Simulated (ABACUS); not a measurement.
**Os: band-structure run**

Os (P6₃/mmc, 2 atoms in the cell), computed with Kohn-Sham DFT of a periodic cell, revPBE, PseudoDojo NC SR 0.4.1 PBE standard, no spin polarisation (ABACUS 3.10.1).

The structure derives from an entry of the Crystallography Open Database. It belongs to a series of runs on one base structure; here: bands on the converged density.

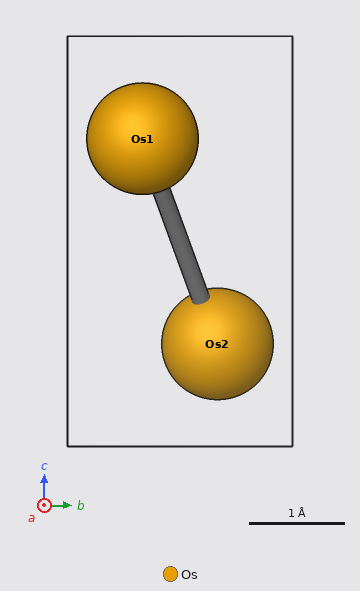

The structure as given in the input (ball-and-stick view of the cell of the calculation, along the a axis; atoms are numbered from 1 in the order of the input). Near neighbours in the crystal (not all of them lie inside the picture): Os has 12 Os at 2.68 to 2.73 Å.

### The input
```
INPUT_PARAMETERS
suffix              Os
calculation         nscf
basis_type          pw
pseudo_dir          ./
symmetry            -1
dft_functional      revpbe
ecutwfc             74.0
pseudo_rcut         10
nspin               1
nbands              26
ks_solver           dav
smearing_method     fd
smearing_sigma      0.00367493
scf_thr             1e-08
scf_nmax            100
mixing_type         broyden
mixing_beta         0.7
init_chg            file
pw_diag_thr         1e-07
out_band            1
kpar                4
```

### File STRU
```
ATOMIC_SPECIES
Os 190.2300 Os.upf

LATTICE_CONSTANT
1.8897261246

LATTICE_VECTORS
2.7341000000 0.0000000000 0.0000000000
-1.3670500000 2.3678000565 0.0000000000
0.0000000000 0.0000000000 4.3197000000

ATOMIC_POSITIONS
Direct

Os
0.0
2
0.6666666667 0.3333333333 0.7500000000 1 1 1
0.3333333333 0.6666666667 0.2500000000 1 1 1
```

### File KPT
```
K_POINTS
12
Line
0.00000000 0.00000000 0.00000000 10 // G
0.50000000 0.00000000 0.00000000 10 // M
0.33333333 0.33333333 0.00000000 10 // K
0.00000000 0.00000000 0.00000000 10 // G
0.00000000 0.00000000 0.50000000 10 // A
0.50000000 0.00000000 0.50000000 10 // L
0.33333333 0.33333333 0.50000000 10 // H
0.00000000 0.00000000 0.50000000 1 // A
0.50000000 0.00000000 0.50000000 10 // L
0.50000000 0.00000000 0.00000000 1 // M
0.33333333 0.33333333 0.00000000 10 // K
0.33333333 0.33333333 0.50000000 1 // H
```

Command:
```bash
OMP_NUM_THREADS=1 mpirun -np 4 abacus > log
```

### Output
```
ABACUS v3.10.1

               Atomic-orbital Based Ab-initio Computation at UStc

 ------------------------------------------------------------------------------------

 READING GENERAL INFORMATION
                           global_out_dir = OUT.Os/
                           global_in_card = INPUT
                               pseudo_dir = ./
                              orbital_dir =
                                    DSIZE = 4
                                    GSIZE = 1

 READING UNITCELL INFORMATION
                                    ntype = 1
                  lattice constant (Bohr) = 1.88973
              lattice constant (Angstrom) = 1

 READING ATOM TYPE 1
                               atom label = Os
                      L=0, number of zeta = 1
                      L=1, number of zeta = 1
                      L=2, number of zeta = 1
             number of atom for this type = 2

                        TOTAL ATOM NUMBER = 2
DIRECT COORDINATES
    atom                   x                   y                   z     mag                  vx                  vy                  vz
taud_Os1            0.6666666667        0.3333333333        0.7500000000  0.0000        0.0000000000        0.0000000000        0.0000000000
taud_Os2            0.3333333333        0.6666666667        0.2500000000  0.0000        0.0000000000        0.0000000000        0.0000000000

                          Volume (Bohr^3) = 188.716
                             Volume (A^3) = 27.9648

 Lattice vectors: (Cartesian coordinate: in unit of a_0)
              +2.7341                  +0                  +0
             -1.36705             +2.3678                  +0
                   +0                  +0             +4.3197
 Reciprocal vectors: (Cartesian coordinate: in unit of 2 pi/a_0)
            +0.365751           +0.211166                  -0
                   -0           +0.422333                  -0
                   +0                  -0           +0.231498
 The esolver type has been set to : ksdft_pw

                PAO radial cut off (Bohr) = 10

 Read in pseudopotential file is Os.upf
                     pseudopotential type = NC
          exchange-correlation functional = PBE
                 nonlocal core correction = 1
                        valence electrons = 16
                                     lmax = 3
                           number of zeta = 4
                     number of projectors = 8
                           L of projector = 0
                           L of projector = 0
                           L of projector = 1
                           L of projector = 1
                           L of projector = 2
                           L of projector = 2
                           L of projector = 3
                           L of projector = 3
 XC functional updated to : revpbe
          exchange-correlation functional = REVPBE
     initial pseudo atomic orbital number = 20

 SETUP THE ELECTRONS NUMBER
            electron number of element Os = 16
      total electron number of element Os = 32
            AUTOSET number of electrons:  = 32
                           occupied bands = 16
                                   NBANDS = 26
                                   NLOCAL = 18

%%%%%%%%%%%%%%%%%%%%%%%%%%%%%%%%%%%%%%%%%%%%%%%%%%%%%%%%%%%%%%%%%%%%%%%%%%%%%%%%%%%%%%%%%%%%%%%%%%%%%%%%%%
 Warning: the number of valence electrons in pseudopotential > 8 for Os: [Xe] 4f14 5d6 6s2
 Pseudopotentials with additional electrons can yield (more) accurate outcomes, but may be less efficient.
 If you're confident that your chosen pseudopotential is appropriate, you can safely ignore this warning.
%%%%%%%%%%%%%%%%%%%%%%%%%%%%%%%%%%%%%%%%%%%%%%%%%%%%%%%%%%%%%%%%%%%%%%%%%%%%%%%%%%%%%%%%%%%%%%%%%%%%%%%%%%

 SETUP THE PLANE WAVE BASIS
 energy cutoff for charge/potential (unit:Ry) = 296
            fft grid for charge/potential = [ 30, 30, 45 ]
                        fft grid division = [ 1, 1, 1 ]
        big fft grid for charge/potential = [ 30, 30, 45 ]
                                     nbxx = 40500
                                     nrxx = 40500

 SETUP PLANE WAVES FOR CHARGE/POTENTIAL
                    number of plane waves = 16275
                         number of sticks = 547

 PARALLEL PW FOR CHARGE/POTENTIAL
     PROC   COLUMNS(POT)             PW
        1            547          16275
 --------------- sum -------------------
        1            547          16275
                            number of |g| = 840
                                  max |g| = 26.74
                                  min |g| = 0

----------- Double Check Mixing Parameters Begin ------------
mixing_type: broyden
mixing_beta: 0.7
mixing_gg0: 1
mixing_gg0_min: 0.1
mixing_ndim: 8
----------- Double Check Mixing Parameters End ------------

 SETUP K-POINTS
                                    nspin = 1
                                   nkstot = 93
K-POINTS DIRECT COORDINATES
 KPOINTS    DIRECT_X    DIRECT_Y    DIRECT_Z  WEIGHT
       1  0.00000000  0.00000000  0.00000000  1.0000
       2  0.05000000  0.00000000  0.00000000  1.0000
       3  0.10000000  0.00000000  0.00000000  1.0000
       4  0.15000000  0.00000000  0.00000000  1.0000
       5  0.20000000  0.00000000  0.00000000  1.0000
       6  0.25000000  0.00000000  0.00000000  1.0000
       7  0.30000000  0.00000000  0.00000000  1.0000
       8  0.35000000  0.00000000  0.00000000  1.0000
       9  0.40000000  0.00000000  0.00000000  1.0000
      10  0.45000000  0.00000000  0.00000000  1.0000
      11  0.50000000  0.00000000  0.00000000  1.0000
      12  0.48333333  0.03333333  0.00000000  1.0000
      13  0.46666667  0.06666667  0.00000000  1.0000
      14  0.45000000  0.10000000  0.00000000  1.0000
      15  0.43333333  0.13333333  0.00000000  1.0000
      16  0.41666666  0.16666666  0.00000000  1.0000
      17  0.40000000  0.20000000  0.00000000  1.0000
      18  0.38333333  0.23333333  0.00000000  1.0000
      19  0.36666666  0.26666666  0.00000000  1.0000
      20  0.35000000  0.30000000  0.00000000  1.0000
      21  0.33333333  0.33333333  0.00000000  1.0000
      22  0.30000000  0.30000000  0.00000000  1.0000
      23  0.26666666  0.26666666  0.00000000  1.0000
      24  0.23333333  0.23333333  0.00000000  1.0000
      25  0.20000000  0.20000000  0.00000000  1.0000
      26  0.16666666  0.16666666  0.00000000  1.0000
      27  0.13333333  0.13333333  0.00000000  1.0000
      28  0.10000000  0.10000000  0.00000000  1.0000
      29  0.06666667  0.06666667  0.00000000  1.0000
      30  0.03333333  0.03333333  0.00000000  1.0000
[... 63 further k points ...]

           k-point number in this process = 24
       minimum distributed K point number = 23

[... K-POINTS CARTESIAN COORDINATES: 24 rows ...]

[... K-POINTS DIRECT COORDINATES: 24 rows ...]

 SETUP PLANE WAVES FOR WAVE FUNCTIONS
     energy cutoff for wavefunc (unit:Ry) = 74
              fft grid for wave functions = [ 30, 30, 45 ]
                    number of plane waves = 2671
                         number of sticks = 163

 PARALLEL PW FOR WAVE FUNCTIONS
     PROC   COLUMNS(POT)             PW
        1            163           2671
 --------------- sum -------------------
        1            163           2671

 SETUP NONLOCAL PSEUDOPOTENTIALS IN PLANE WAVE BASIS
 Os non-local projectors:
 projector 1 L=0
 projector 2 L=0
 projector 3 L=1
 projector 4 L=1
 projector 5 L=2
 projector 6 L=2
 projector 7 L=3
 projector 8 L=3
      TOTAL NUMBER OF NONLOCAL PROJECTORS = 64

 Init Non-Local PseudoPotential table :
 Init Non-Local-Pseudopotential done.

                                     npwx = 2045

 Make real space PAO into reciprocal space.
       max mesh points in Pseudopotential = 1001
     dq(describe PAO in reciprocal space) = 0.01
                                    max q = 1037

 number of pseudo atomic orbitals for Os is 4
WARNING: norm of atomic wavefunction # 3 of atomic type Os is 0.999998, renormalized
WARNING: norm of atomic wavefunction # 4 of atomic type Os is 0.999953, renormalized

 -------------------------------------------
 NONSELF-CONSISTENT
 -------------------------------------------
                                 init_chg = file
 try to read charge from file
 Read in the charge density: OUT.Os//Os-CHARGE-DENSITY.restart

 PW ALGORITHM --------------- ION=   1  ELEC=   1--------------------------------
 k(1/93) Iter steps (avg)=16 threshold=1e-07
 k(2/93) Iter steps (avg)=15 threshold=1e-07
 k(3/93) Iter steps (avg)=12 threshold=1e-07
 k(4/93) Iter steps (avg)=15 threshold=1e-07
 k(5/93) Iter steps (avg)=12 threshold=1e-07
 k(6/93) Iter steps (avg)=12 threshold=1e-07
 k(7/93) Iter steps (avg)=11 threshold=1e-07
 k(8/93) Iter steps (avg)=11 threshold=1e-07
 k(9/93) Iter steps (avg)=12 threshold=1e-07
 k(10/93) Iter steps (avg)=12 threshold=1e-07
 k(11/93) Iter steps (avg)=13 threshold=1e-07
 k(12/93) Iter steps (avg)=14 threshold=1e-07
 k(13/93) Iter steps (avg)=13 threshold=1e-07
 k(14/93) Iter steps (avg)=13 threshold=1e-07
 k(15/93) Iter steps (avg)=12 threshold=1e-07
 k(16/93) Iter steps (avg)=13 threshold=1e-07
 k(17/93) Iter steps (avg)=14 threshold=1e-07
 k(18/93) Iter steps (avg)=12 threshold=1e-07
 k(19/93) Iter steps (avg)=10 threshold=1e-07
 k(20/93) Iter steps (avg)=12 threshold=1e-07
 k(21/93) Iter steps (avg)=13 threshold=1e-07
 k(22/93) Iter steps (avg)=11 threshold=1e-07
 k(23/93) Iter steps (avg)=11 threshold=1e-07
 k(24/93) Iter steps (avg)=10 threshold=1e-07
[... levels at 24 k points of this process ...]

 Density error is 0.00000000000
                          Error Threshold = 1.00000000000e-07
----------------------------------------------------------
     Energy           Rydberg                 eV
----------------------------------------------------------
 E_KohnSham     -404.8337912387      -5508.0463037891
 E_KS(sigma->0) -404.8335126883      -5508.0425139162
 E_Harris       -404.8337912387      -5508.0463037891
 E_band         -8.9944827045        -122.3762153434
 E_one_elec     -42.5721218603       -579.2234332500
 E_Hartree      45.2311286344        615.4010763992
 E_xc           -82.7325801734       -1125.6345006004
 E_Ewald        -324.7596607386      -4418.5818665920
 E_entropy(-TS) -0.0005571008        -0.0075797459
 E_descf        0.0000000000         0.0000000000
 E_exx          0.0000000000         0.0000000000
 E_Fermi        1.9348573428         26.3250846787
----------------------------------------------------------

 charge density convergence is achieved
 final etot is -5508.0463038 eV
 EFERMI = 26.325084679 eV

 STATE ENERGY(eV) AND OCCUPATIONS    NSPIN == 1
 1/24 kpoint (Cartesian) = 0.0000 0.0000 0.0000 (2033 pws)
       1       -60.4727      0.0215054
       2       -60.3575      0.0215054
       3       -20.3961      0.0215054
       4       -19.4783      0.0215054
       5       -19.4783      0.0215054
       6       -19.3011      0.0215054
       7       -19.3011      0.0215054
       8       -19.2336      0.0215054
       9        15.3488      0.0215054
      10        18.5036      0.0215054
      11        23.2495      0.0215054
      12        23.2495      0.0215054
      13        23.5167      0.0215054
      14        24.0923      0.0215054
      15        24.0923      0.0215054
      16        24.7557      0.0215054
      17        24.7557      0.0215054
      18        26.2950      0.0138962
      19        28.0065    5.34576e-17
      20        28.0065    5.34572e-17
      21        35.3363    1.15373e-80
      22        39.5957        0.00000
      23        42.0358        0.00000
      24        43.2841        0.00000
      25        48.0475        0.00000
      26        48.0475        0.00000

 2/24 kpoint (Cartesian) = 0.018288 0.010558 0.0000 (2017 pws)
       1       -60.4706      0.0215054
       2       -60.3567      0.0215054
       3       -20.3875      0.0215054
       4       -19.4966      0.0215054
       5       -19.4845      0.0215054
       6       -19.3204      0.0215054
       7       -19.3037      0.0215054
       8       -19.2377      0.0215054
       9        15.4515      0.0215054
      10        18.5949      0.0215054
      11        23.0017      0.0215054
      12        23.3384      0.0215054
      13        23.7349      0.0215054
      14        24.0283      0.0215054
      15        24.1754      0.0215054
      16        24.6344      0.0215054
      17        24.6815      0.0215054
      18        25.7850      0.0215049
      19        28.0594    1.85580e-17
      20        28.6643    1.03443e-22
      21        35.3321    1.25379e-80
      22        39.8111        0.00000
      23        42.1686        0.00000
      24        43.4510        0.00000
      25        47.0386        0.00000
      26        47.5352        0.00000

 3/24 kpoint (Cartesian) = 0.036575 0.021117 0.0000 (2019 pws)
       1       -60.4647      0.0215054
       2       -60.3545      0.0215054
       3       -20.3622      0.0215054
       4       -19.5497      0.0215054
       5       -19.5024      0.0215054
       6       -19.3760      0.0215054
       7       -19.3113      0.0215054
       8       -19.2501      0.0215054
       9        15.7524      0.0215054
      10        18.8545      0.0215054
      11        22.6231      0.0215054
      12        23.6025      0.0215054
      13        23.8266      0.0215054
      14        24.0830      0.0215054
      15        24.1497      0.0215054
      16        24.4219      0.0215054
      17        24.4809      0.0215054
      18        25.1700      0.0215054
      19        28.1975    1.17152e-18
      20        29.8482    5.37984e-33
      21        35.3028    2.25349e-80
      22        40.4157        0.00000
      23        42.5298        0.00000
      24        43.9415        0.00000
      25        45.6475        0.00000
      26        46.3555        0.00000

 4/24 kpoint (Cartesian) = 0.054863 0.031675 0.0000 (2030 pws)
       1       -60.4554      0.0215054
       2       -60.3512      0.0215054
       3       -20.3214      0.0215054
       4       -19.6324      0.0215054
       5       -19.5297      0.0215054
       6       -19.4612      0.0215054
       7       -19.3237      0.0215054
       8       -19.2707      0.0215054
       9        16.2292      0.0215054
      10        19.2307      0.0215054
      11        22.2413      0.0215054
      12        23.3385      0.0215054
      13        23.5875      0.0215054
      14        24.0336      0.0215054
      15        24.2020      0.0215054
      16        24.4691      0.0215054
      17        24.8221      0.0215054
      18        24.8330      0.0215054
      19        28.3774    3.20693e-20
      20        31.1513    2.58509e-44
      21        35.2165    1.26641e-79
      22        41.2313        0.00000
      23        42.9035        0.00000
      24        44.5438        0.00000
      25        44.6079        0.00000
      26        45.2117        0.00000

 5/24 kpoint (Cartesian) = 0.073150 0.042233 0.0000 (2006 pws)
       1       -60.4433      0.0215054
       2       -60.3474      0.0215054
       3       -20.2671      0.0215054
       4       -19.7365      0.0215054
       5       -19.5664      0.0215054
       6       -19.5632      0.0215054
       7       -19.3399      0.0215054
       8       -19.2996      0.0215054
       9        16.8415      0.0215054
      10        19.6068      0.0215054
      11        21.9622      0.0215054
      12        22.4915      0.0215054
      13        23.3620      0.0215054
      14        23.8917      0.0215054
      15        24.5802      0.0215054
      16        24.6165      0.0215054
      17        24.9546      0.0215054
      18        25.3592      0.0215054
      19        28.5602    8.29393e-22
      20        32.4897    6.12378e-56
      21        35.0610    2.84022e-78
      22        41.4759        0.00000
      23        42.5547        0.00000
      24        44.0703        0.00000
      25        44.2224        0.00000
      26        44.5929        0.00000

 6/24 kpoint (Cartesian) = 0.091438 0.052792 0.0000 (2018 pws)
       1       -60.4294      0.0215054
       2       -60.3435      0.0215054
       3       -20.2021      0.0215054
       4       -19.8518      0.0215054
       5       -19.6804      0.0215054
       6       -19.5995      0.0215054
       7       -19.3587      0.0215054
       8       -19.3363      0.0215054
       9        17.5239      0.0215054
      10        19.7924      0.0215054
      11        21.7217      0.0215054
      12        21.9252      0.0215054
      13        23.2654      0.0215054
      14        23.5858      0.0215054
      15        24.3503      0.0215054
      16        25.3267      0.0215054
      17        25.5663      0.0215054
      18        26.0072      0.0214681
      19        28.7216    3.28387e-23
      20        33.8180    1.77803e-67
      21        34.8625    1.50386e-76
      22        40.2572        0.00000
      23        41.7243        0.00000
      24        42.6970        0.00000
      25        45.1180        0.00000
      26        45.2057        0.00000

[... levels at 18 further k points ...]

 --------------------------------------------
 !FINAL_ETOT_IS -5508.046303789133 eV
 --------------------------------------------

 Output bands in file: OUT.Os/BANDS_1.dat
```

### Standard output
```
ABACUS
v3.10.1

               Atomic-orbital Based Ab-initio Computation at UStc

 dft_functional readin is: revpbe
 dft_functional in pseudopot file is: PBE
 Please make sure this is what you need

%%%%%%%%%%%%%%%%%%%%%%%%%%%%%%%%%%%%%%%%%%%%%%%%%%%%%%%%%%%%%%%%%%%%%%%%%%%%%%%%%%%%%%%%%%%%%%%%%%%%%%%%%
 Warning: the number of valence electrons in pseudopotential > 8 for Os: [Xe] 4f14 5d6 6s2
 Pseudopotentials with additional electrons can yield (more) accurate outcomes, but may be less efficient.
 If you're confident that your chosen pseudopotential is appropriate, you can safely ignore this warning.
%%%%%%%%%%%%%%%%%%%%%%%%%%%%%%%%%%%%%%%%%%%%%%%%%%%%%%%%%%%%%%%%%%%%%%%%%%%%%%%%%%%%%%%%%%%%%%%%%%%%%%%%%

 UNIFORM GRID DIM        : 30 * 30 * 45
 UNIFORM GRID DIM(BIG)   : 30 * 30 * 45
 ---------------------------------------------------------
 ---------------------------------------------------------
 SPIN    KPOINTS         PROCESSORS  THREADS
 1       93              4           4
 ---------------------------------------------------------
 Use plane wave basis
 ---------------------------------------------------------
 ELEMENT NATOM       XC
 Os      2
 ---------------------------------------------------------
 Initial plane wave basis and FFT box
 ---------------------------------------------------------
 -------------------------------------------
 NONSELF-CONSISTENT :
 -------------------------------------------
 START CHARGE      : file
 ITER       ETOT/eV          EDIFF/eV         DRHO     TIME/s
 DA1     -5.50804630e+03   0.00000000e+00   0.0000e+00   4.14
```

### Summary

```csv
quantity,value
outcome,converged
space group (tolerance 0.01 Å),P6₃/mmc (194)
electrons treated,32
Fermi energy of the self-consistent step,26.489 eV
hardware,"4 threads of AMD EPYC (Zen 4), 16 GiB of memory available, shared host"
wall time,4.9 s (CPU time 18 s)
peak memory,0.36 GiB
```

Spin–orbit coupling is left out, which matters for Os.
